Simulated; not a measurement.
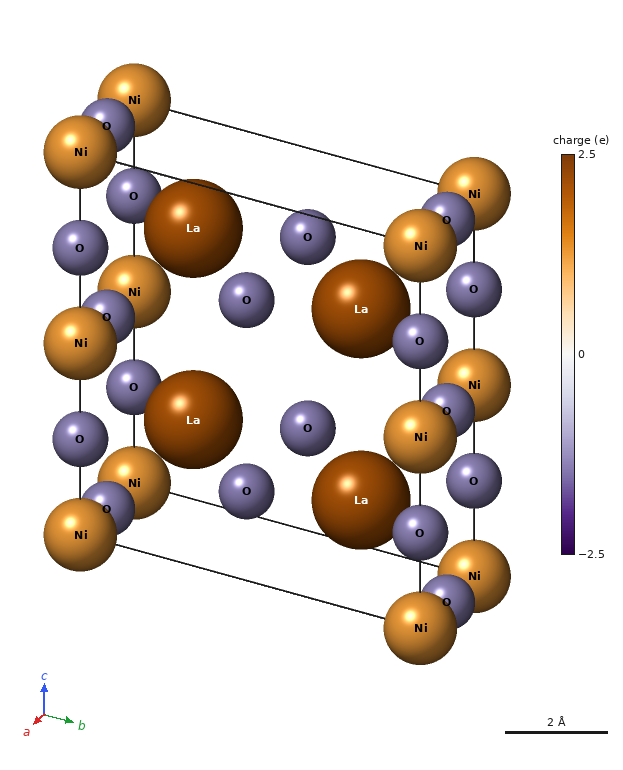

An orthographic spheres-only view of the structure, slightly off an axis. One cell (the run's own, in a reduced setting) is framed, with atoms on its boundary repeated. The atoms of this La2NiO4 cell are coloured by their Bader charge.

Level of theory and settings: DFT, PAW plane waves, PBE+U, E_cut = 420 eV, k-points about 0.36 Å⁻¹ apart, Fermi-Dirac smearing of 0.1 eV, U_eff = 6.70 eV on Ni d, U_eff = 1.80 eV on O p, collinear spins. The state is antiferromagnetic.

### Describe the charge distribution among the elements.

Most positive: La; most negative: O. Charges: about La +2.1 e; Ni +1.3 e; O -1.4 to -1.3 e.

Note that this is a structure as deposited in the Crystallography Open Database, scaled to 101.8 % of the listed volume, and that it hasn't been relaxed. A calculation with the program used it as input.

Time and hardware: the run behind this (14 atoms in its input) took 78 s on 2 threads (processor not recorded). The program was a development build.
